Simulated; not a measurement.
System: Ge, space group Cmmm (No. 65).

Starting cell:
```
CELL_PARAMETERS angstrom
1.39715 -2.60052 0.00000
1.39715 2.60052 0.00000
0.00000 0.00000 2.69823
ATOMIC_POSITIONS crystal
Ge 0.50000 0.50000 0.00000
```

Computed with an electronic-structure code: biaxial strain in the xy plane and strain along z of a crystal, fractional coordinates fixed, by plane-wave density functional theory with PAW datasets, free energies less that of the undisturbed cell. Level: LDA, no spin polarisation.

wave cutoff 420 eV; k mesh 20×20×18; occupations Gaussian; smearing width 0.15 eV; k shift (0, 0, 0) (mesh steps); start as given.

Predict the map of the energy change over strain zz and strain xx = yy. The grid: strain zz −0.05, 0, 0.05 ; strain xx = yy −0.05, 0, 0.05.

At the origin a neighbouring grid point lies 8 meV/atom lower, so the given structure isn't at the minimum of this landscape. The energy change is least, −8 meV/atom, at strain zz of 0 and strain xx = yy of −0.05, and largest, 171 meV/atom, at strain zz of 0.05 and strain xx = yy of 0.05. Near the origin the softest direction lies along strain zz, turned by about 8° so that strain xx = yy takes the opposite sign; the curvature across the valley is 2.2 times that along it.

Energy change (meV/atom); rows strain xx = yy, columns strain zz:
```tsv
	-0.05	0	0.05
-0.05	-7	-8	38
0	-7	0	55
0.05	96	112	171
```

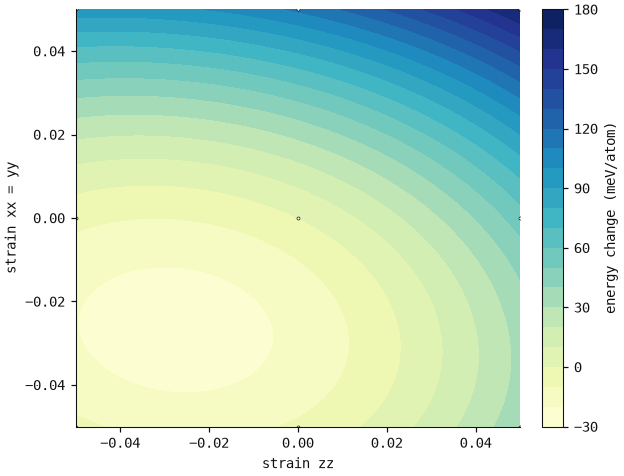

Caveats: reference crystal is not relaxed.

Time and hardware: 9 of the runs behind this (LDA single point) needed 13 to 17 s of wall time each (median 13 s), on one thread (processor not recorded). The program was a development build.
